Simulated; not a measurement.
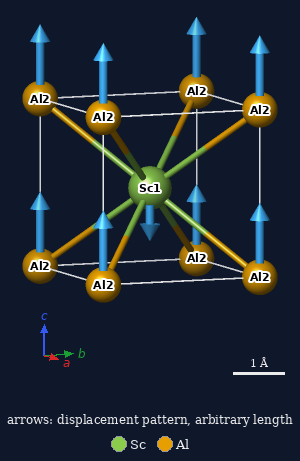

One vibrational mode of solid ScAl at the zone centre. The blue arrows are the displacements of the atoms (eigenvector over the root of the mass), of arbitrary overall length and sign. The picture is a ball-and-stick view of the cell of the calculation, seen slightly off an axis.

All numbers below come from DFT PBEsol, scalar-relativistic, plane waves, PAW. Settings: plane-wave cutoff 420 eV; k-point mesh 12 × 12 × 12; occupations fermi dirac; smearing width 0.15 eV; no spin polarisation.

The frequencies depend somewhat on the k-mesh and the smearing.

**Give the symmetry, activity and frequency of this mode.**

This is the T₁u mode (triply degenerate; one member of the set is drawn) at 289 cm⁻¹, the only optical level, infrared-active by symmetry. The Al sublattice moves against the Sc sublattice, along c; the kinetic energy is shared as Al 62 %, Sc 38 %. In this calculation the crystal has no gap, so free carriers would screen its infrared response.

Run time: a run of the PBEsol phonon calculation behind this took 17 s of wall time on one thread of Intel Xeon at 2.7 GHz, with a peak memory of 0.6 GiB. The host was shared, so the time is rough. The program was a development build.
